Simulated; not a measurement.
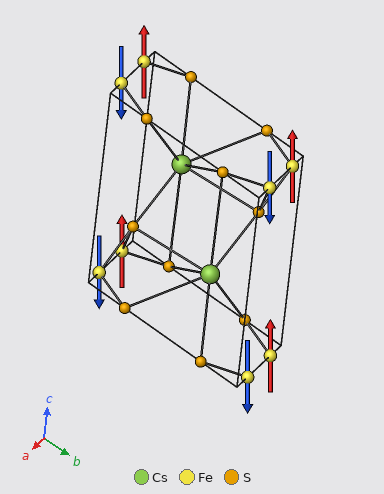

The crystal in a ball-and-stick representation, seen slightly off an axis. Lines trace the edges of the cell (the run's own, in a reduced setting). Arrows are the site magnetic moments above 0.25 μB (those induced on non-metal atoms are left out); longer means larger, and red and blue are up and down (without spin-orbit coupling the axis itself is arbitrary).

This is the lowest state found for CsFeS2. Computed with an electronic-structure code, DFT, PAW plane waves, r2SCAN. Settings: an energy cutoff of 500 eV, k-points about 0.36 Å⁻¹ apart, tetrahedron occupations, collinear spins.

Classify the order and state the moments.

Answer. Antiferromagnetic (within this cell). Site moments: 1 Fe +3.3 μB and 1 Fe −3.3 μB. The net spin moment of the whole cell is 0.0 μB.

Provenance: a structure as deposited in the Crystallography Open Database, scaled to 104.7 % of the listed volume; not relaxed. An electronic-structure calculation with the program was run on it.

Timing: the run behind this (8 atoms in its input) needed 4.5 min of wall time on one thread (processor not recorded). The program was a development build.
